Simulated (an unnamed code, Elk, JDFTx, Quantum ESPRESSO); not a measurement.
Misses of the computed bulk modulus against measured values for 6 crystals, in order of the measured value (88 to 443 GPa). Calculated with the unnamed code, Elk, JDFTx, Quantum ESPRESSO for static lattices; spin-orbit coupling is off unless named.

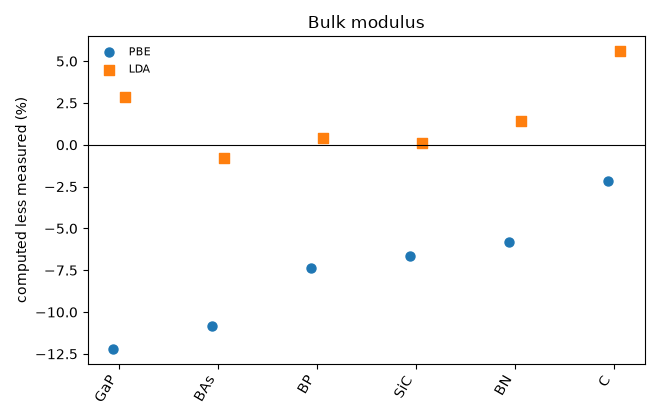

**Which level lies closest to the measurements, and where is the worst miss?**

LDA lies closest. Mean absolute errors: LDA 1.9, PBE 7.5 %; mean signed errors: PBE -7.5, LDA +1.6. The worst miss is PBE on GaP (-12.2). Measured values as reported or quoted in arxiv:1709.06667; arxiv:1701.05631; arxiv:1208.3664; arxiv:1901.06272; arxiv:1911.11281, doi:10.1063/1.5116025; arxiv:1808.08201.

Development build of the unnamed code. The version of Quantum ESPRESSO was 7.5.
